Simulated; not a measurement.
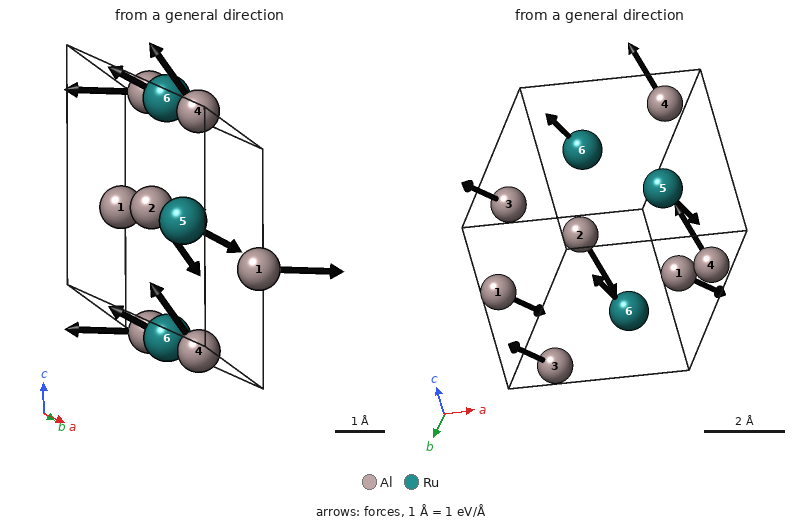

Drawn in the spheres-only manner and seen from two general directions. The parallelepiped is the cell (the run's own, in a reduced setting). The arrows are the computed forces on the atoms.

System: Al2Ru. Level of theory and settings: DFT PBEsol, scalar-relativistic, plane waves, PAW, a 420 eV plane-wave basis, k-points about 0.17 Å⁻¹ apart, Gaussian smearing of 0.03 eV, no spin polarisation.

**Are the atoms in equilibrium?**

No. The atoms still feel forces of up to about 1.4 eV/Å, far above a usual threshold of 0.01 to 0.03 eV/Å.

**Which atom carries the strongest force?**

All Al atoms, about 1.4 eV/Å.

**Average the force magnitudes by element.**

Mean magnitudes: about Al 1.4 eV/Å, Ru 0.95 eV/Å.

Starting structure: a structure listed in the Materials Project. The cell was then strained or its atoms displaced on purpose. The program was used for an electronic-structure calculation on it.

Run time: the PBEsol single point behind this (6 atoms in its input) took 12 s on 2 threads of Intel Xeon 6975P-C (Granite Rapids), with a peak memory of 0.75 GiB. The host was shared, so the time is rough. The program was a development build.
